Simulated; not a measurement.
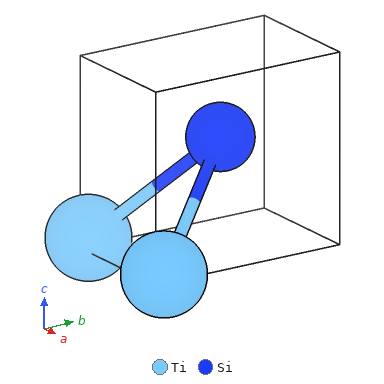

System: TiSi, space group Amm2 (No. 38). The picture shows the cell.

The given structure:
```yaml
crystal:
  lattice:
    - [3.79895, 0.00000, 0.00000]
    - [0.00000, 1.80670, 2.13948]
    - [0.00000, -1.80670, 2.13948]
  atoms:
    - { symbol: Ti, position: [0.00000, 0.04484, 0.04484] }
    - { symbol: Si, position: [0.50000, 0.55666, 0.55666] }
```

How it was computed, with an electronic-structure code: all atoms of one element of a crystal moved along a line, all else fixed, by plane-wave density functional theory with PAW datasets, free energies less that of the undisturbed cell; scalar-relativistic. Level: PBEsol, no spin polarisation.

wave cutoff 420 eV; k mesh 12×18×18; occupations Gaussian; smearing width 0.15 eV; k shift (0, 0, 0) (mesh steps); start as given; moved element Ti; direction (0.7071, −0.7071, 0) (Cartesian unit vector).

The points at displacement −0.375, −0.125, 0.25 and 0.5 follow from computed ones by symmetry.

Predict the energy change and force along the direction (sum over moved atoms) against displacement. The displacement takes the values −0.5000, −0.3750, −0.2500, −0.1250, 0.0000, 0.1250, 0.2500, 0.3125, 0.3750, 0.4375, 0.5000 Å.

The energy rises on both sides of the starting structure, which is therefore a minimum along this path. The energy change is 1.14 eV/cell at displacement −0.5000 Å and 1.14 eV/cell at 0.5000 Å; the lowest computed point is at displacement 0.0000 Å (0.00 eV/cell), in a single well. The force along the direction (sum over moved atoms) falls from 5.7 eV/Å at displacement −0.5000 Å to −5.7 eV/Å at 0.5000 Å, and changes sign near 0.00 Å. The harmonic force constant k (E = k x²/2 near the start) is 6.99 eV/Å².

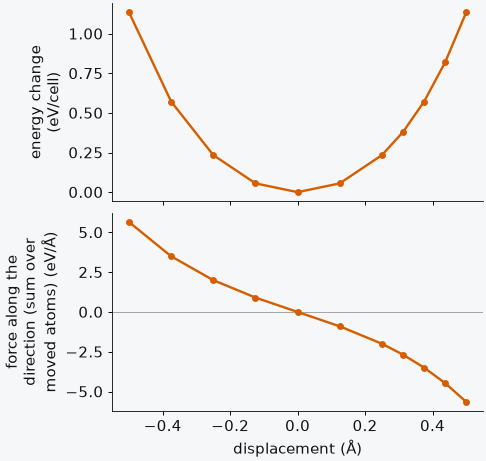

Caveats: reference crystal is not relaxed.

Timing: 7 of the runs behind this (PBEsol single point; inputs of 2 atoms) took 26 to 64 s of wall time each (median 64 s), on one thread of AMD EPYC 7R43 (Zen 3). Launch command: `dft run input.yaml --threads 1 --pin off --max-ram 2560MiB --backend cpu --events-out ev --progress --plain --runs-dir out`. The hosts were shared, and the program was a development build.
